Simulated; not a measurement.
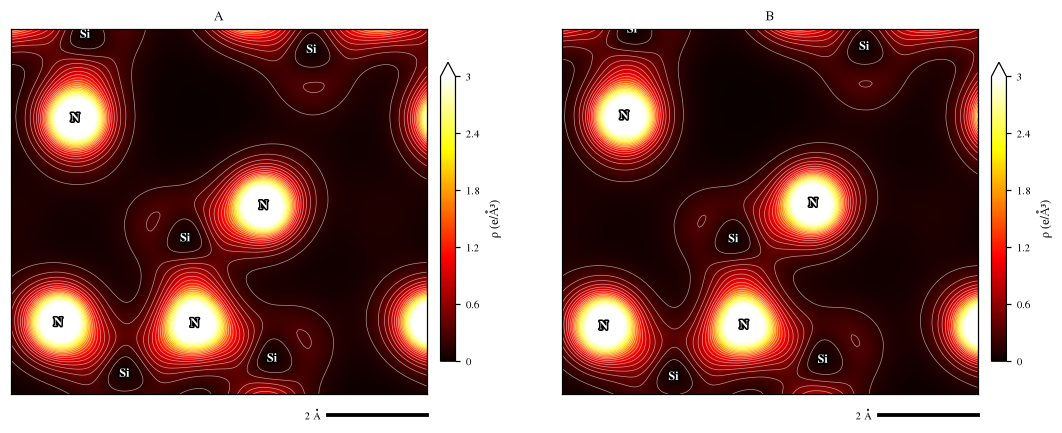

Si3N4. The valence charge density (pseudo) of two cells that differ in size, on the (001) plane of each (indices in the axes of the calculation cell), at one length scale and on one colour scale; one has 10.5 and the other 11.1 Å³ an atom.

Method: DFT, PBE, plane-wave PAW, default files, scalar-relativistic.

**Which panel shows the smaller cell, and what does the compression change?**

Panel A is the smaller cell, by 6 % in volume. From the larger cell to the smaller, the shortest Si–N contact goes from 1.77 to 1.72 Å, and the density at its midpoint from 1 to 1.1 e/Å³; the pressure goes from −9 to 4.4 GPa; the Kohn–Sham gap goes from 4.1 eV to 4.1 eV.

Time and hardware: of two timed runs behind this (inputs of 14 atoms), the shorter took 4.5 s of wall time and the longer 10 s, on 4 threads of Arm Neoverse V1. The hosts were shared with other jobs. The program was a development build.
